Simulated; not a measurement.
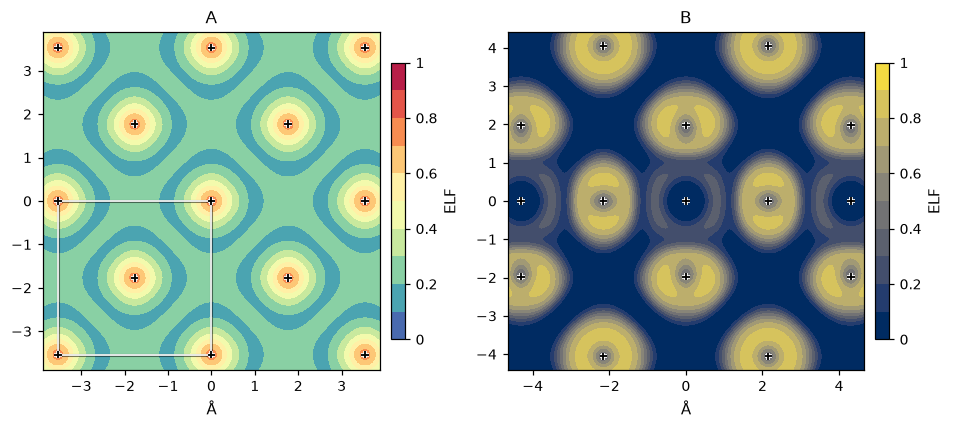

The ELF of 2 systems, each on a plane through atoms (crosses mark nuclei in the plane).

These are results of DFT PBEsol, scalar-relativistic, plane waves, PAW, not measurements.

System 1: Ni, the (100) plane of the conventional cell. Space group Fm-3m; computed pressure about −12 GPa in this cell; spin-polarised.

```yaml
crystal:
  lattice:
    - [3.53590, 0.00000, 0.00000]
    - [0.00000, 3.53590, 0.00000]
    - [0.00000, 0.00000, 3.53590]
  atoms:
    - { symbol: Ni, position: [0.00000, 0.00000, 0.00000] }
    - { symbol: Ni, position: [0.50000, 0.50000, 0.00000] }
    - { symbol: Ni, position: [0.50000, 0.00000, 0.50000] }
    - { symbol: Ni, position: [0.00000, 0.50000, 0.50000] }
```

System 2: PbF₄, the (100) plane of the conventional cell. Space group I4/mmm; changed on purpose from its base cell (volume × 0.97, shape and atoms relaxed).

**Which map belongs to which system?**

Panel A is system 1, Ni: the plane holds Ni. Ni–Ni (2.50 Å): the ELF is about 0.25 at the midpoint: no shared electron pair shows on this line. Panel B is system 2, PbF₄: the plane holds Pb and F. Pb–F (1.97 Å): the ELF peaks at about 0.70 in the valence shell of F, 0.5 Å from its nucleus, and drops to about 0.25 between the two atoms (no shared electron pair shows on this line).

Wall-clock times: PBEsol single point, 16 s on one thread of Arm Neoverse V2; PBEsol fixed-volume relaxation (5 atoms), 1.7 min on one thread of Arm Neoverse V1. Launch command: `dft run input.yaml --threads 1 --pin off --max-ram 2560MiB --backend cpu --events-out ev --progress --plain --runs-dir out`. This isn't a like-for-like benchmark. The hosts were shared, so the times are rough. The program was a development build.
